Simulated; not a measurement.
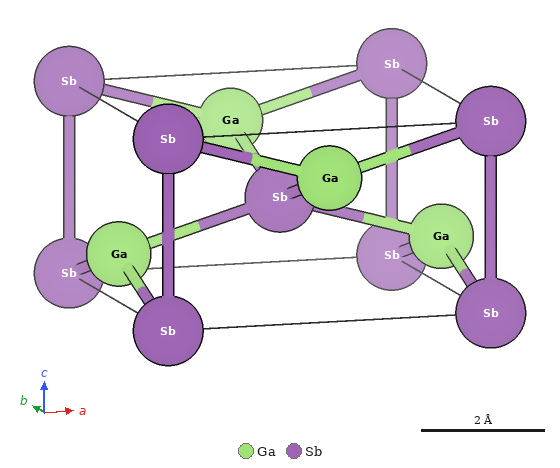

Reference structure: a symmetric starting cell of GaSb. A ball-and-stick model of the conventional cell (2 times the calculation's cell), seen slightly off an axis. Lengths and directions refer to the drawn axes.

Level of theory: DFT PBE, scalar-relativistic, plane waves, PAW. (plane-wave cutoff 420 eV; k-point mesh 16 × 16 × 16; occupations gaussian; smearing width 0.1 eV; no spin polarisation)

Change: The cell is strained by +1.5 % along c and −1.5 % across it (volume −1.6 %), the atoms keeping their fractional coordinates. No relaxation follows. The starting cell wasn't computed here and needn't be at equilibrium, so the pressure needn't be due to the change alone.

Q: What does the calculation give for the changed structure?

A: Among the bonded contacts that change: Sb–Sb 3.181 → 3.228 Å, Ga–Sb 2.866 → 2.829 Å. The space group stays I-4m2 (No. 119). The pressure is 1.3 GPa (not all of it need come from the change, since the unchanged cell can be under pressure at this level too). The principal stresses (compression positive) are −0.2 GPa along c and 2.0 GPa across it. All forces vanish by symmetry.

The changed structure in the same view:

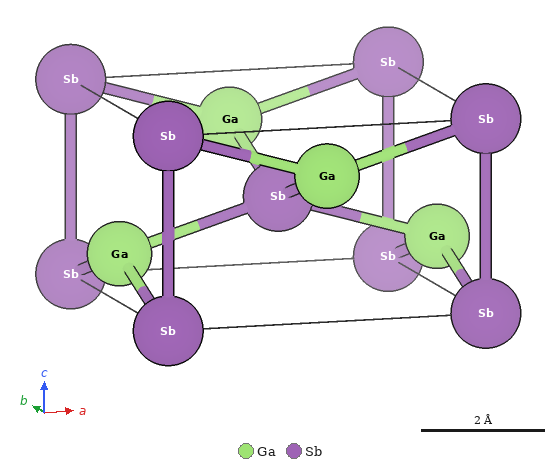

Timing: the PBE single point behind this (2 atoms in its input) needed 63 s of wall time on one thread (processor not recorded). Launch command: `dft run input.yaml --threads 1 --pin off --max-ram 1331MiB --backend cpu --events-out ev --progress --plain --runs-dir out`. The program was a development build.
